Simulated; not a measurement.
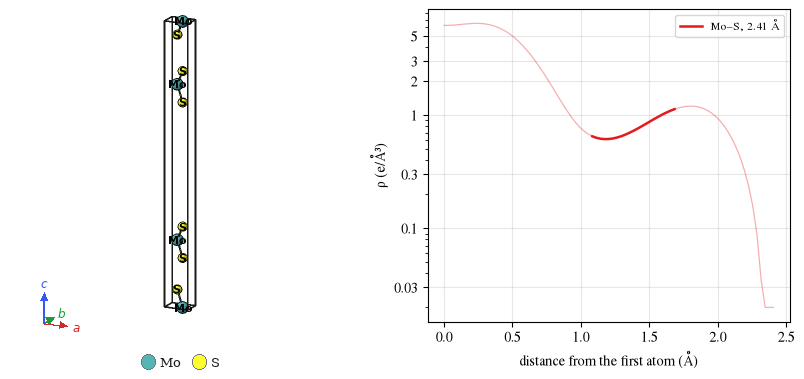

Figure 1: MoS₂. Valence electron density along straight lines between neighbouring atoms. Thin, pale parts lie inside the atomic spheres. The structure is drawn too.

Space group P-6m2; a cell that goes back to a database of computed crystals (as listed there, or changed since), not necessarily the ambient phase; computed without spin polarisation.

Theory: DFT r2SCAN, plane waves, PAW.

Core electrons are frozen (PAW), and the valence fields are smoothed inside the atomic spheres.

Q: What can be read from the curves?

A: Mo–S (2.41 Å): ρ is about 0.62 e/Å³ halfway.

The run behind this (9 atoms in its input) took 1.7 min on one thread of Arm Neoverse V2. The host was shared with other jobs. The program was a development build.
